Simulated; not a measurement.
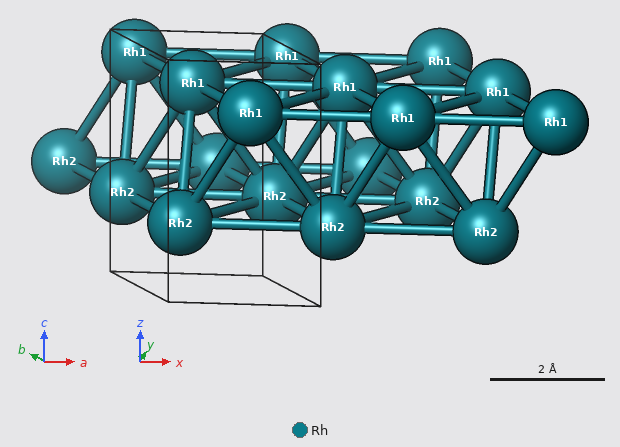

A crystal of Rh (P6_3/mmc): the cell is strained in shear in the xz plane, with the atoms kept at their fractional coordinates. x, y and z are the Cartesian axes of the input. The picture shows the reference cell. The picture is a ball-and-stick view of the cell of the calculation, repeated 3 × 3 × 1 with one cell outlined, seen slightly off an axis.

Computed with DFT PBE, scalar-relativistic, plane waves, PAW. (plane-wave cutoff 420 eV; k-point mesh 24 × 24 × 14; occupations gaussian; smearing width 0.15 eV; no spin polarisation). Energies (free energies at the smearing named) are counted from the relaxed crystal.

```xyz
2
Lattice="2.7248 0.0000 0.0000 -1.3624 2.3597 0.0000 0.0000 0.0000 4.3848" Properties=species:S:1:pos:R:3 pbc="T T T"
Rh    1.3624    0.7866    3.2886
Rh    0.0000    1.5732    1.0962
```

Question: Predict the energy profile (the strain: −0.1500, −0.1125, −0.0750, −0.0375, 0.0000, 0.0375, 0.0562, 0.0750, 0.0937, 0.1125, 0.1312, 0.1500).

Answer:
| engineering shear strain | energy change (meV/atom) |
| --- | --- |
| −0.1500 | 74.5 |
| −0.1125 | 41.3 |
| −0.0750 | 18.3 |
| −0.0375 | 4.6 |
| 0.0000 | 0.0 |
| 0.0375 | 4.6 |
| 0.0562 | 10.2 |
| 0.0750 | 18.3 |
| 0.0937 | 28.6 |
| 0.1125 | 41.3 |
| 0.1312 | 56.5 |
| 0.1500 | 74.5 |

Points that are alike by symmetry were computed once.

Of the computed points the lowest is at the strain 0.00, 0.0 meV/atom. The distortion takes the space group from P6_3/mmc to C2/c. At the strain −0.15 the cell of the drawing goes a 2.725 → 2.732 Å, b 2.725 → 2.727 Å, c 4.385 → 4.397 Å, α 90.0° → 85.7°, β 90.0° → 98.6°, γ 120.0° → 120.1°.

Timing: 8 of the runs behind this (PBE single point; inputs of 2 atoms) took 12 to 43 s of wall time each (median 31 s), on one thread of Intel Xeon Gold 6455B (Sapphire Rapids). Launch command: `dft run input.yaml --threads 1 --pin off --max-ram 2560MiB --backend cpu --events-out ev --progress --plain --runs-dir out`. The hosts were shared with other jobs. The program was a development build.
